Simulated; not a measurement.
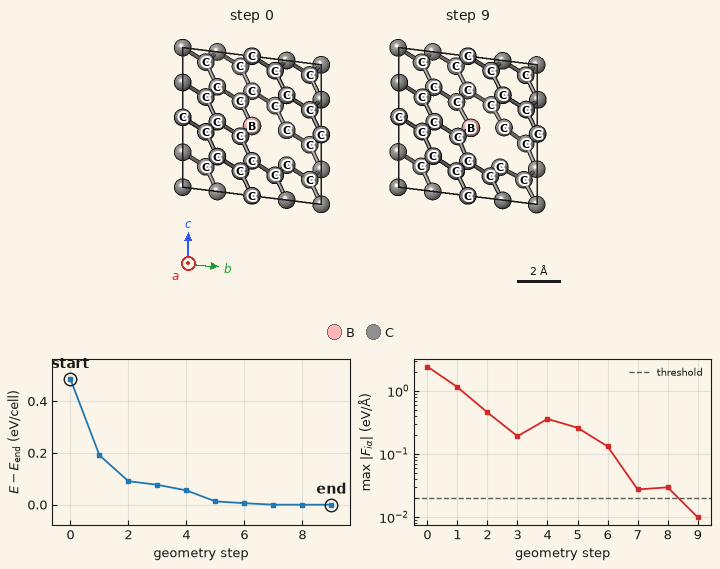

First and last geometry of a relaxation of a defect cell of composition BC₃₀, with the history of the run. A ball-and-stick model of the cell of the calculation (origin shifted), seen along the a axis.

Case: B on a C site beside a C vacancy, charge +0, atoms relaxed.

All numbers below come from DFT PBE+D3(BJ), scalar-relativistic, plane waves, PAW. Settings: plane-wave cutoff 420 eV; k-point mesh 2 × 2 × 2; occupations gaussian; smearing width 0.02 eV; mesh shifted by (0.5, 0.5, 0.5); collinear spin; atoms relaxed in a fixed cell; force threshold 0.02 eV/Å; at most 60 steps.

Question: What do the curves and the structures tell?

Answer: It converged. The atom that moves furthest is the B atom (0.18 Å along [−1 2 −1]). Largest moves by element: B 0.18 Å, C 0.17 Å. The cell doesn't change. Some distances before and after: B–C 1.423 → 1.523 Å, C–C 1.423 → 1.390 Å, C–C 1.423 → 1.449 Å, C–C 1.423 → 1.417 Å. Among the angles between lasting bonds that change: C–B–C 120.0° → 112.3°, C–C–C 120.0° → 116.6°, C–C–C 120.0° → 123.0°. The energy falls by 0.485 eV per cell of the calculation in 9 geometry steps. Largest force component: 2.4 eV/Å at the start, 0.01 eV/Å at the end. The run took 120 s on 4 threads of Intel(R) Xeon(R) Platinum 8488C (Sapphire Rapids), with other jobs on the host, peak memory 0.92 GiB.

Limits of the set-up: the periodic images lie only 6.6 Å apart, so the values are limited by the cell's size.
